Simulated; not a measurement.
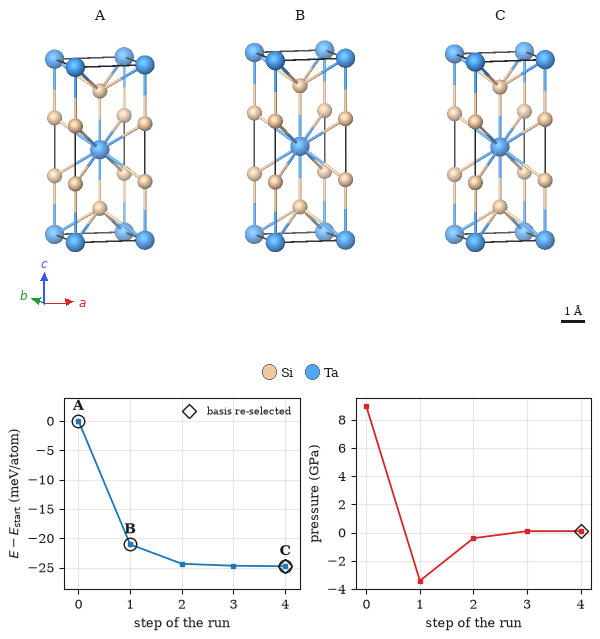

Frames of a relaxation of solid TaSi2 (a generated structure, set up in I4/mmm) (coarse preliminary run), marked on the history of the run. Style: ball-and-stick. Shown: the conventional cell (2 times the calculation's cell), slightly off an axis. Lengths and directions refer to the drawn axes.

Case: W → Ta on all its sites, cell and atoms relaxed.

The calculation used an electronic-structure code, DFT r2SCAN, scalar-relativistic, plane waves, PAW.

Input
```yaml
crystal:
  lattice:
    - [-1.6279959001, 1.6279959001, 3.9566251864]
    - [1.6279959001, -1.6279959001, 3.9566251864]
    - [1.6279959001, 1.6279959001, -3.9566251864]
  atoms:
    - { symbol: Si, position: [0.3348248948, 0.3348248948, 0.0] }
    - { symbol: Si, position: [0.6651751052, 0.6651751052, 0.0] }
    - { symbol: Ta, position: [0.0, 0.0, 0.0] }
basis:
  ecutwfc: 500
kpoints:
  mp_grid: { grid: [8, 8, 8] }
hamiltonian:
  xc: r2scan
scf:
  occupations: { method: gaussian, width: 0.1 }
output:
  forces: true
  stress: true
  eigenvalues: true
relax:
  adjacent_minimum: "off"
  f_tol: 0.05
  max_steps: 60
  cell: { stress_tol: 0.5 }
```

Run as
```bash
dft run input.yaml --threads 1 --pin off --max-ram 2560MiB --backend cpu --events-out ev --progress --plain --runs-dir out
```

What happens along the run?

Answer. Over 3 accepted moves (4 points after the start) the energy falls by 24.8 meV per atom. The largest force component goes from 0.39 to 0.036 eV/Å. The pressure goes from 8.94 to 0.11 GPa. The SCF was repeated once at an unchanged geometry on a basis and grid sized afresh for the cell, which shifted the energy by 0.1 meV per atom at most. The largest moves relative to the cell, 0.026 Å, are those of Si1 and Si2. Si2 goes along +c. Ta stays in place. The drawn cell changes as follows: a = b 3.256 → 3.266 Å (+0.3 %), c 7.913 → 8.152 Å (+3.0 %); the volume changes by +3.7 %. Some distances before and after: Si1–Ta3 2.650 → 2.703 Å, Ta3–Ta3 3.256 → 3.266 Å. Bond angles that change, for instance: Ta3–Si2–Ta3 120.8° → 118.6°. The space group stays I4/mmm (No. 139). Energy changes below include the shifts from bases selected anew. From step 0 to 1: Si atoms move most (0.02 Å), volume +5.7 %, energy −21.1 meV per atom. From step 1 to 4: volume −1.9 %, energy −3.7 meV per atom.

| step | E − E(0), meV/atom | largest force component, eV/Å | pressure, GPa | volume, Å³/atom | note |
| --- | --- | --- | --- | --- | --- |
| 0 | 0.00 | 0.3871 | 8.94 | 13.982 |  |
| 1 | -21.05 | 0.1176 | -3.41 | 14.778 |  |
| 2 | -24.36 | 0.1065 | -0.39 | 14.538 |  |
| 3 | -24.70 | 0.0362 | 0.10 | 14.495 |  |
| 4 | -24.78 | 0.0362 | 0.11 | 14.495 | same geometry, new basis |

Run time: the r2SCAN cell relaxation behind this (3 atoms in its input) took 31 s on one thread of Intel Xeon at 2.7 GHz, with a peak memory of 0.61 GiB. The host was shared, and the program was a development build.
